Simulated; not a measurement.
Consider Ni.

Input file:

```
crystal:
  lattice:
    - [-1.3590661858, 1.3590661858, 1.3590661858]
    - [1.3590661858, -1.3590661858, 1.3590661858]
    - [2.7181323716, 2.7181323716, 0.0]
  atoms:
    - { symbol: Ni, position: [-0.0207127514, -0.0207127514, 0.0] }
    - { symbol: Ni, position: [0.5207127514, 0.5207127514, 0.5] }
basis:
  ecutwfc: 520.0
kpoints:
  mp_grid: { grid: [20, 20, 12] }
hamiltonian:
  xc: lda
  pseudopotentials: { kind: paw, paw: { folder: soft_1 } }
scf:
  occupations: { method: gaussian, width: 0.15 }
output:
  forces: true
  stress: true
  eigenvalues: true
  write_density: true
  write_potential: true
  elf: true
  volumetric_format: npy
```

Launched as:

```sh
dft run input.yaml --threads 2 --pin off --max-ram 4096MiB --backend cpu --events-out ev --progress --plain --runs-dir out
```

Below, planes, directions and counts refer to the conventional cell (a = 3.84 Å, b = 2.72 Å, c = 3.84 Å, α = 90.00°, β = 90.00°, γ = 90.00°).

Space group Cmcm; a cell that goes back to a database of computed crystals (as listed there, or changed since), not necessarily the ambient phase; not relaxed (largest force 0.6 eV/Å); computed without spin polarisation; PAW files of the earlier set (soft_1).

These are results of DFT LDA, scalar-relativistic, plane waves, PAW, not measurements.

### Predict the valence pseudo-density and electron localisation function between the atoms.

Ni–Ni (2.29 Å): ρ is about 0.45 e/Å³ halfway; the ELF is about 0.25 at the midpoint: no localised pair shows between them.
Ni–Ni (2.42 Å): the density is about 0.35 e/Å³ at the midpoint; the ELF is about 0.25 at the midpoint: no shared electron pair shows on this line.

### Does the calculation give a band gap?

It is metallic or semimetallic at this level of theory: no gap opens.

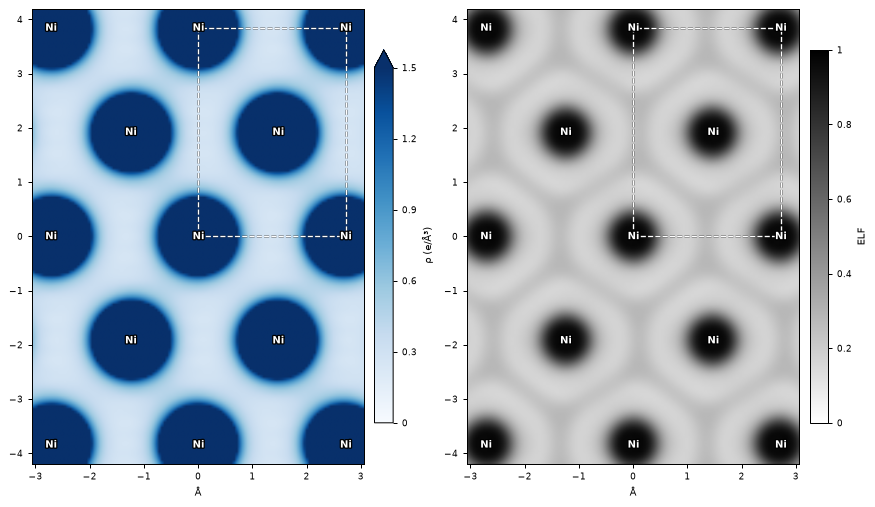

Computed valence pseudo-density and electron localisation function on the (100) plane of the conventional cell, in this order. 

In a PAW calculation such maps are meaningful between the atoms, not at the nuclei.

Run time: the LDA single point behind this (2 atoms in its input) needed 36 s of wall time on 2 threads of Arm Neoverse N1, with a peak memory of 0.59 GiB. The host was shared, so the time is rough. The program was a development build.
